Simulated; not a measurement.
Hf15TaO32 (cell charge +1, with a compensating background) (cell with a defect)

```
Ta Hf O
1.0
     5.29380   -5.06923   -5.10096
    -5.29380   -5.06923    5.10096
    -5.29380    5.06923   -5.10096
Ta Hf O
1 15 32
Direct
  0.74700 0.34973 0.36248
  0.24748 0.35096 0.86441
  0.24730 0.85061 0.36476
  0.74724 0.85092 0.86315
  0.49887 0.13397 0.89563
  0.99649 0.13017 0.39535
  0.00015 0.63554 0.89765
  0.49751 0.63378 0.39679
  0.51350 0.86373 0.11402
  0.01581 0.86924 0.61905
  0.01459 0.36807 0.11437
  0.51173 0.36679 0.61301
  0.26326 0.64980 0.64646
  0.76257 0.64792 0.14186
  0.76366 0.14869 0.64595
  0.26220 0.15006 0.14813
  0.77588 0.28337 0.13354
  0.27216 0.28555 0.62363
  0.27496 0.78750 0.12564
  0.77505 0.78483 0.62472
  0.52459 0.39818 0.98853
  0.01364 0.39881 0.48497
  0.02432 0.90000 0.98970
  0.52465 0.89899 0.48834
  0.52160 0.90387 0.89253
  0.01765 0.89750 0.39113
  0.02203 0.40455 0.88955
  0.52913 0.40497 0.39080
  0.27546 0.88424 0.62060
  0.77412 0.88119 0.11817
  0.77230 0.37951 0.60848
  0.27252 0.38309 0.12017
  0.23899 0.09533 0.87154
  0.73744 0.09798 0.36737
  0.73833 0.59494 0.86830
  0.23704 0.59651 0.37099
  0.49661 0.12979 0.15108
  0.98742 0.11762 0.64172
  0.98650 0.61583 0.14225
  0.48711 0.61708 0.64041
  0.34032 0.59995 0.87474
  0.83604 0.58697 0.37603
  0.83897 0.10214 0.87653
  0.33832 0.10134 0.37605
  0.09353 0.71701 0.74170
  0.59297 0.71459 0.23983
  0.59433 0.21897 0.74103
  0.09267 0.21782 0.24287
```

Computed with DFT PBE, scalar-relativistic, plane waves, PAW.

Core electrons are frozen (PAW), and the valence fields are smoothed inside the atomic spheres.

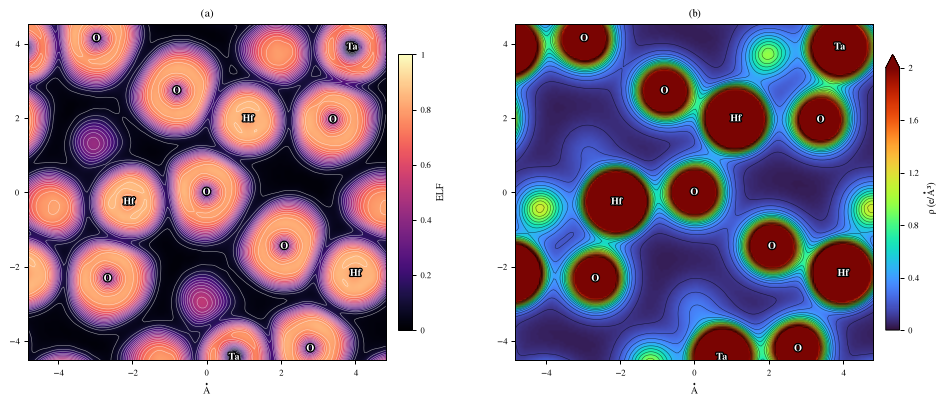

Figure 1. (a) ELF; (b) valence pseudo-density on the (11̄0) plane of the calculation cell.

**What does the map show?**

- The section cuts through Ta, Hf and O sites.
- Atoms just off the plane (O, 0.7 Å away) can leave unmarked features too.
- Hf–O (2.05 Å): ρ is about 0.86 e/Å³ halfway; the ELF peaks at about 0.85 in the valence shell of O, 0.6 Å from its nucleus, and drops to about 0.20 between the two atoms: no shared electron pair shows on this line.
- Ta–O (2.04 Å): ρ is about 0.81 e/Å³ halfway; the ELF peaks at about 0.85 in the valence shell of O, 0.6 Å from its nucleus, and drops to about 0.25 between the two atoms; no localised pair shows between them.
- Hf–O (2.12 Å): ρ at the midpoint is about 0.69 e/Å³; the ELF peaks at about 0.85 in the valence shell of O, 0.6 Å from its nucleus, and drops to about 0.15 between the two atoms; no shared electron pair shows on this line.
- Hf–O (2.15 Å): ρ at the midpoint is about 0.65 e/Å³; the ELF peaks at about 0.85 in the valence shell of O, 0.6 Å from its nucleus, and drops to about 0.20 between the two atoms (no shared electron pair shows on this line).
- Between the atoms the lowest density in this plane is 0.03 e/Å³.
- The features right at Ta and Hf lie inside the PAW spheres, where the map follows smoothed inner orbitals and isn't to be read closely.

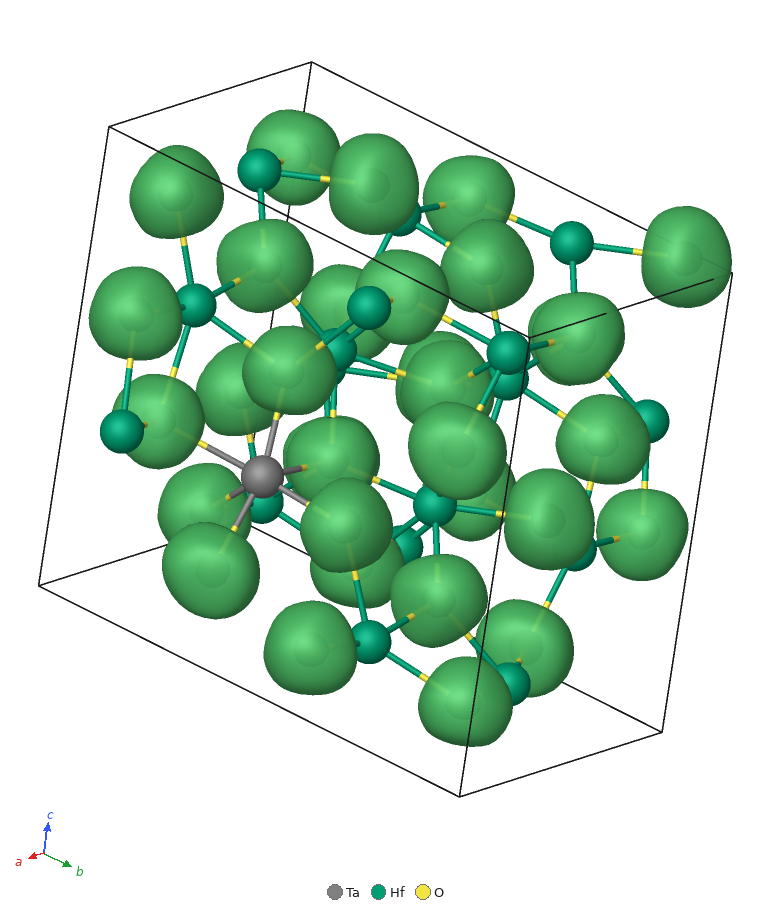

Figure 2. Isosurface of the ELF at 0.65 (green), seen slightly off an axis. Only the valence region is drawn (cores and ρ < 0.01 e/Å³ removed). Sticks mark near contacts.

**Describe the localisation domains.**

At this value the surface marks out 32 regions wrapped around O (the valence shell of each), counted in one cell of 48 atoms. Any copies at cell faces, edges or corners count once. Profiles from the grid: Ta–O (1.93 Å): the ELF peaks at about 0.80 in the valence shell of O, 0.6 Å from its nucleus, and drops to about 0.25 between the two atoms (no shared electron pair shows on this line). Hf–O (2.03 Å): the ELF peaks at about 0.85 in the valence shell of O, 0.6 Å from its nucleus, and drops to about 0.20 between the two atoms; no localised pair shows between them.

**Metal or insulator at this level of theory?**

It is gapped, with a Kohn–Sham gap of 3.9 eV on the k-point mesh (the band edges may lie off the mesh, which would make the gap smaller).

Timing: the PBE relaxation behind this (48 atoms in its input) took 2.6 min of wall time on 4 threads of Intel Xeon 6975P-C (Granite Rapids), with a peak memory of 3.8 GiB. Command: `dft run input.yaml --threads 4 --pin off --max-ram 10240MiB --backend cpu --events-out ev --progress --plain --runs-dir out`. The host was shared, so the time is rough. The program was a development build.
